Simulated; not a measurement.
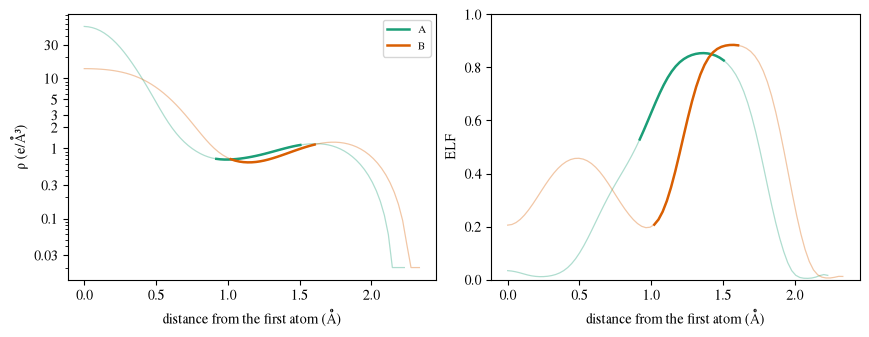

*GePdS3. Valence electron density and ELF along straight lines between neighbouring atoms. Thin, pale parts lie inside the atomic spheres.*

Space group C2/m; a structure from a database of computed crystals, not necessarily the ambient phase; started from the database structure prototype, which need not be the ambient phase.

The calculation used DFT, r2SCAN+rVV10, plane waves, PAW.

Core electrons are frozen (PAW), and the valence fields are smoothed inside the atomic spheres.

```
Ge Pd S
1.0
    14.19020    0.00000    0.03751
     0.00000    3.46266    0.00000
    -2.62999    0.00000    8.70630
Ge Pd S
4 4 12
Cartesian
  0.4063 0.0000 2.6873
  7.5014 1.7313 2.7060
  4.0588 1.7313 6.0378
  11.1539 0.0000 6.0565
  5.4118 0.0000 0.2572
  12.5069 1.7313 0.2760
  -0.9466 1.7313 8.4678
  6.1485 0.0000 8.4866
  0.6005 1.7313 4.0792
  7.6956 0.0000 4.0980
  3.8646 0.0000 4.6458
  10.9597 1.7313 4.6646
  2.1362 0.0000 1.2716
  9.2313 1.7313 1.2903
  2.3289 1.7313 7.4535
  9.4240 0.0000 7.4722
  5.4497 1.7313 1.8230
  12.5448 0.0000 1.8418
  -0.9846 0.0000 6.9020
  6.1105 1.7313 6.9208
```

### Which curve belongs to which contact (Ge–S and Pd–S)? The first atom named is at distance zero.

Curve A: Ge–S (2.23 Å): ρ is about 0.73 e/Å³ halfway; the ELF peaks at about 0.85 in the valence shell of S, 0.9 Å from its nucleus, and is about 0.75 at the midpoint. Curve B: Pd–S (2.33 Å): the density is about 0.63 e/Å³ at the midpoint; the ELF peaks at about 0.90 in the valence shell of S, 0.8 Å from its nucleus, and is about 0.40 at the midpoint.

Run time: the r2SCAN+rVV10 relaxation behind this (10 atoms in its input) took 6.2 min of wall time on 4 threads of Arm Neoverse V1, with a peak memory of 1.9 GiB. Command: `dft run input.yaml --threads 4 --pin off --max-ram 4608MiB --backend cpu --events-out ev --progress --plain --runs-dir out`. The host was shared, and the program was a development build.
